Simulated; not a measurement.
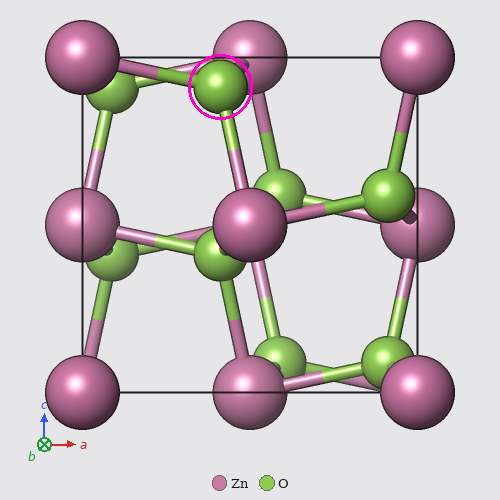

The system is ZnO₂ (Pa-3, No. 205; 12 atoms in the cell); the picture shows the reference structure. One atom moved over a plane, all else fixed (x, y and z along the cube axes). The first coordinate is: shift of O5 along x; the second: shift of O5 along z. Nothing is relaxed (all other atoms fixed). Grid: 9 × 9 points; 73 points were computed and 8 follow by symmetry. Points are written as (first, second). Energies: eV per cell, counted from the lowest grid point. The band gap closes in part of the range. All numbers below come from DFT LDA, scalar-relativistic, plane waves, PAW. Settings: cutoff 420 eV, k-mesh 6×6×6, gaussian smearing 0.05 eV, no spin polarisation.

Its coordinates:

```
CELL_PARAMETERS angstrom
4.80314 0.00000 0.00000
0.00000 4.80314 0.00000
0.00000 0.00000 4.80314
ATOMIC_POSITIONS crystal
Zn 0.00000 0.50000 0.50000
Zn 0.50000 0.50000 0.00000
Zn 0.50000 0.00000 0.50000
Zn 0.00000 0.00000 0.00000
O 0.41242 0.08758 0.91242
O 0.08758 0.91242 0.41242
O 0.91242 0.41242 0.08758
O 0.58758 0.58758 0.58758
O 0.41242 0.41242 0.41242
O 0.08758 0.58758 0.91242
O 0.91242 0.08758 0.58758
O 0.58758 0.91242 0.08758
```

The input of one point:

```yaml
crystal:
  lattice:
    - [4.8031443982, 0.0, 0.0]
    - [0.0, 4.8031443982, 0.0]
    - [0.0, 0.0, 4.8031443982]
  atoms:
    - { symbol: Zn, position: [0.0, 0.5, 0.5] }
    - { symbol: Zn, position: [0.5, 0.5, 0.0] }
    - { symbol: Zn, position: [0.5, 0.0, 0.5] }
    - { symbol: Zn, position: [0.0, 0.0, 0.0] }
    - { symbol: O, position: [0.4124170647, 0.0875829353, 0.9124170647] }
    - { symbol: O, position: [0.0875829353, 0.9124170647, 0.4124170647] }
    - { symbol: O, position: [0.9124170647, 0.4124170647, 0.0875829353] }
    - { symbol: O, position: [0.5875829353, 0.5875829353, 0.5875829353] }
    - { symbol: O, position: [0.4124170647, 0.4124170647, 0.4124170647] }
    - { symbol: O, position: [0.0875829353, 0.5875829353, 0.9124170647] }
    - { symbol: O, position: [0.9124170647, 0.0875829353, 0.5875829353] }
    - { symbol: O, position: [0.5875829353, 0.9124170647, 0.0875829353] }
basis:
  ecutwfc: 420
kpoints:
  mp_grid: { grid: [6, 6, 6] }
hamiltonian:
  xc: lda
  pseudopotentials: { kind: paw, paw: { folder: soft_1 } }
scf:
  occupations: { method: gaussian, width: 0.05 }
output:
  forces: true
  stress: true
  eigenvalues: true
```

Range: shift of O5 along x from −0.48 to 0.48 Å; shift of O5 along z from −0.48 to 0.48 Å.

Q: Predict the map.

A: The lowest grid point is at (0.00 Å, 0.00 Å). It is the only kind of minimum in the scanned range. The highest grid point, (0.48 Å, 0.48 Å), lies 8.97 eV above the lowest. Fitted over the points near the minimum, the curvatures are about 9.3 and 20 eV/Å² along the soft and the stiff direction.

```
shift of O5 along z ↓, shift of O5 along x →  −0.48  −0.36  −0.24  −0.12  0.00  0.12  0.24  0.36  0.48
                                        0.48   2.72   1.61   1.06   1.02  1.49  2.54  4.17  6.37  8.97
                                        0.36   2.54   1.40   0.79   0.62  0.89  1.63  2.83  4.46  6.36
                                        0.24   2.34   1.22   0.58   0.31  0.41  0.88  1.70  2.83  4.16
                                        0.12   2.13   1.09   0.46   0.14  0.11  0.35  0.87  1.63  2.53
                                        0.00   1.94   1.03   0.44   0.11  0.00  0.11  0.41  0.89  1.49
                                       −0.12   1.80   1.04   0.55   0.24  0.11  0.14  0.32  0.62  1.03
                                       −0.24   1.74   1.16   0.78   0.55  0.44  0.46  0.58  0.80  1.09
                                       −0.36   1.81   1.41   1.17   1.05  1.03  1.09  1.22  1.42  1.65
                                       −0.48   2.06   1.84   1.77   1.82  1.94  2.12  2.33  2.56  2.79
```

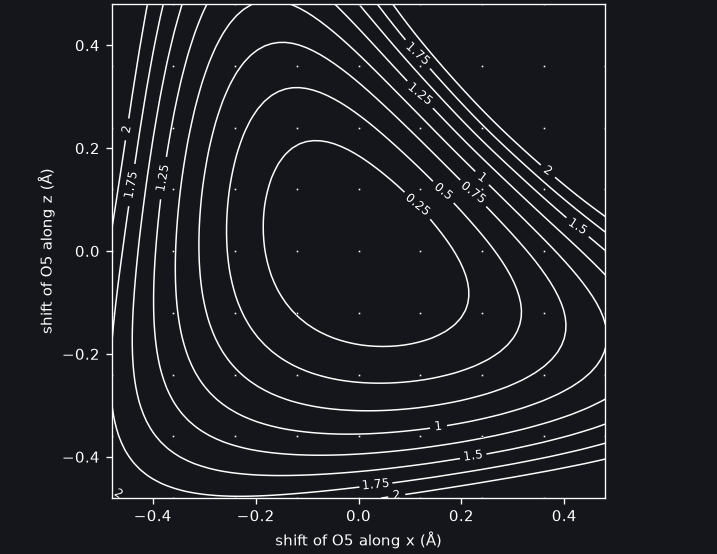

Drawn: contour lines labelled in eV (none above 2), dots at the grid points. Between grid points the surface is interpolated.

Time for the 73 points that were run: 30 min on 4 threads of Arm Neoverse V2, on a shared host.
